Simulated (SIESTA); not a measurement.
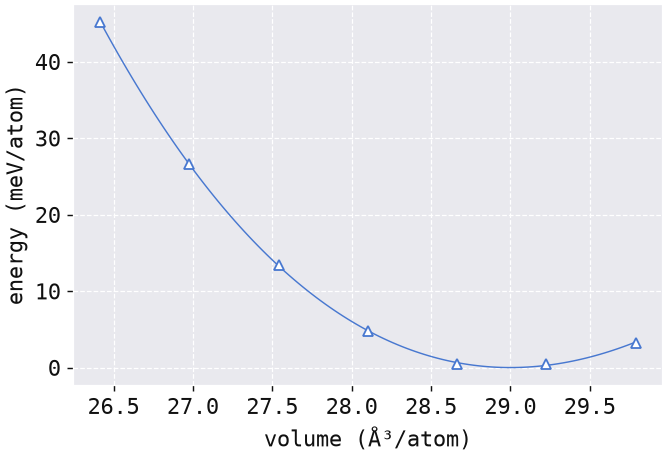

Plotted: energy against volume.

Method: DFT in numerical atomic orbitals with pseudopotentials, no spin polarisation; energies at scaled volumes of the given cell, shape and fractions fixed, counted from the fit's minimum, third-order Birch-Murnaghan fit (SIESTA 5.4.2). Level: revPBE with D4.

For which of these solids was it computed?
A. CdSe, P6_3mc (No. 186)
B. Te₂W, Pmn2_1 (No. 31)
C. ZnO, P6_3mc (No. 186)

Answer. A, CdSe: energy from 0.46 meV/atom to 45.23 meV/atom, V0 29 Å³/atom, B0 52.4 GPa. The others give: Te₂W, energy from 0.05 meV/atom to 66.34 meV/atom, V0 26.3 Å³/atom, B0 110 GPa; ZnO, energy from 0.08 meV/atom to 36.68 meV/atom, V0 12.13 Å³/atom, B0 138 GPa.

For CdSe, limits of the calculation: the atomic fractions, and in a volume scan the shape, are frozen while scaling, which makes layered, chain and framework solids too stiff.

For Te₂W, limits of the calculation: short basis over semicore shells; the atomic fractions, and in a volume scan the shape, are frozen while scaling, which makes layered, chain and framework solids too stiff.

For ZnO, limits of the calculation: short basis over semicore shells; valence orbitals made in semicore potential; the atomic fractions, and in a volume scan the shape, are frozen while scaling, which makes layered, chain and framework solids too stiff.

Run times: 3 timed runs behind this (revPBE+D4 equation of state; inputs of 4 to 12 atoms) took 3.8 to 28 min of wall time each, on one thread of Arm Neoverse V1 or Arm Neoverse V2. The hosts were shared with other jobs, which can slow a run.
